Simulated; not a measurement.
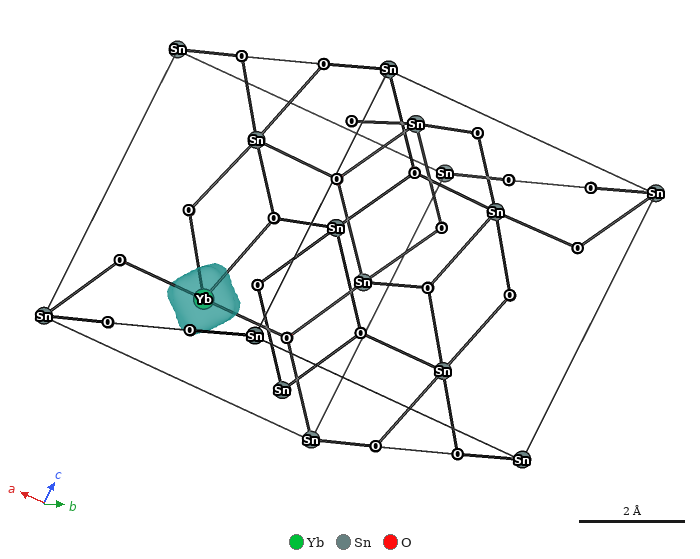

The picture shows: YbSn7O16 (cell charge −2, with a compensating background) (cell with a defect). Isosurface of the spin density (up minus down) at +0.15 e/Å³ (teal), seen at an oblique angle. Sticks mark near contacts.

Hubbard U of 6 eV on Yb f only; spin-polarised.

Theory: DFT PBE+U, scalar-relativistic, plane waves, PAW.

Describe the spin distribution.

Answer. The largest spin moments sit on Yb: +0.8 μB in one cell of 24 atoms: a single local moment. The cell of the calculation (24 atoms) carries 0.8 μB of net spin moment.

Run time: the PBE+U relaxation behind this (24 atoms in its input) took 2.6 min of wall time on 8 threads of Arm Neoverse V1, with a peak memory of 2.4 GiB. The host was shared with other jobs. The program was a development build.
